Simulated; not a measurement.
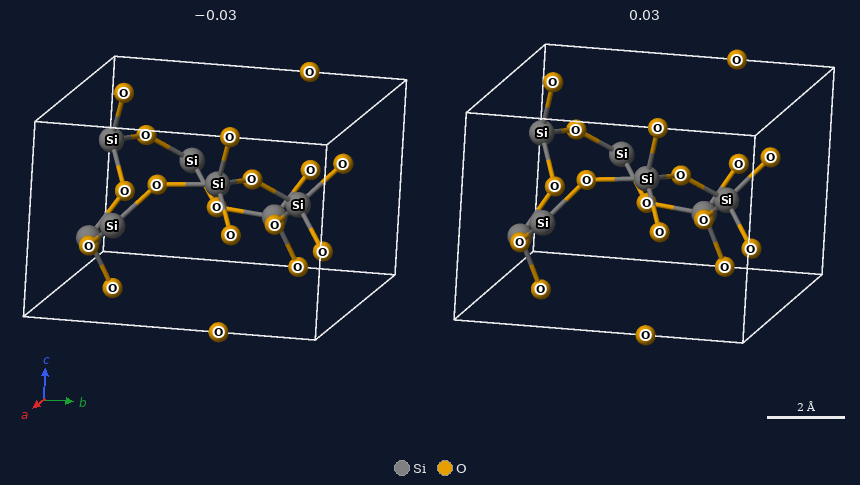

Solid SiO$_{2}$ (set up in R32), under uniaxial strain along c (a, b and atoms relaxed), with energies (extrapolated to zero smearing) counted from the relaxed crystal, which is the row at zero. The picture shows the first and the last member. A ball-and-stick model of the conventional cell (2 times the calculation's cell), seen slightly off an axis. Lengths and directions refer to the drawn axes.

Computed with an electronic-structure code: DFT PBEsol, scalar-relativistic, plane waves, PAW. Settings: plane-wave cutoff 420 eV; k-point mesh 6 × 6 × 6; occupations gaussian; smearing width 0.02 eV; no spin polarisation; force threshold 0.008 eV/Å.

```tsv
strain	energy (meV/atom)	a (Å)	b (Å)	c (Å)	band gap (eV)
−0.03	5.69	7.010	8.036	5.149	5.60
−0.015	1.40	6.997	8.015	5.228	5.64
0.0	0.00	6.984	7.995	5.308	5.65
0.015	?	?	?	?	?
0.03	5.51	6.959	7.953	5.467	5.55
```

One row is withheld. What does the calculation give there?

Answer. A parabola through three neighbouring rows (−0.015, 0.0, 0.03) gives, with Lagrange weights, (−0.3333)(1.40) + (1.0000)(0.00) + (0.3333)(5.51) = 1.37 meV/atom. The calculation gives 1.38 meV/atom (a = 6.971 Å, b = 7.974 Å, c = 5.387 Å). The estimate is 0.01 meV/atom too low. For the gap a parabola through the rows −0.015, 0.0, 0.03 gives 5.62 eV, and the calculation 5.61 eV (semilocal gaps, lower than measured ones as a rule). From the first member to the last: O–Si 1.605 → 1.630 Å, O–Si 1.622 → 1.641 Å.

The whole series:

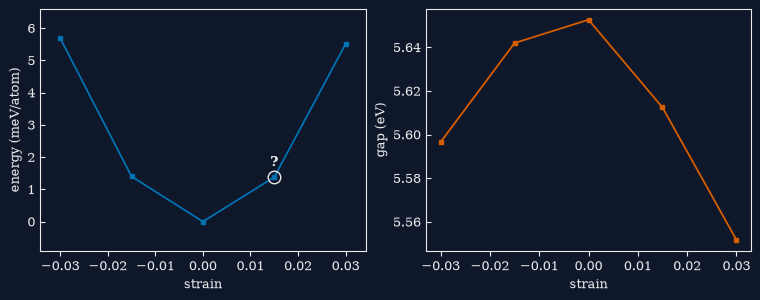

Each member starts from this one structure; whether another phase lies lower wasn't checked.

Wall-clock times with 9 atoms in the input, where recorded: PBEsol single point, 6.7 s; PBEsol cell relaxation (4 runs), 82 s to 2.1 min each. They ran on 2 threads of Arm Neoverse V2. Launch command: `dft run input.yaml --threads 2 --pin off --max-ram 5120MiB --backend cpu --events-out ev --progress --plain --runs-dir out`. This isn't a like-for-like benchmark. The hosts were shared, and the program was a development build.
